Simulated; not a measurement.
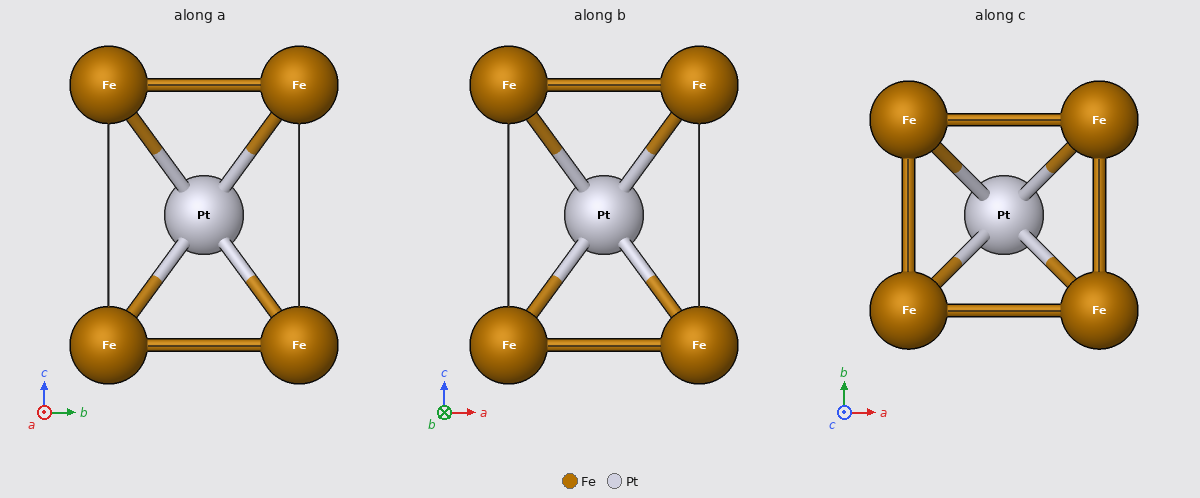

Ball-and-stick drawing of the structure, looking along the a axis, along the b axis and along the c axis. The parallelepiped is the conventional unit cell.

Size of the cell: a = 2.72 Å, b = 2.72 Å, c = 3.72 Å, α = 90.00°, β = 90.00°, γ = 90.00°.

The composition is FePt.

State the space group and its number.

Answer. P4/mmm (No. 123), with Fe on 1a and Pt on 1d.

Which known structure type is this?

Answer. CuAu (L1₀) type.

How do the bonded atoms link up through the crystal?

Answer. The bonds build a three-dimensional framework.

Starting structure: a structure as deposited in the Crystallography Open Database. Earlier steps of the study may have refined or changed the cell and positions. A calculation with the program used it as input.

Time and hardware: the run behind this (4 atoms in its input) took 21 s of wall time on 2 threads (processor not recorded). The program was a development build.
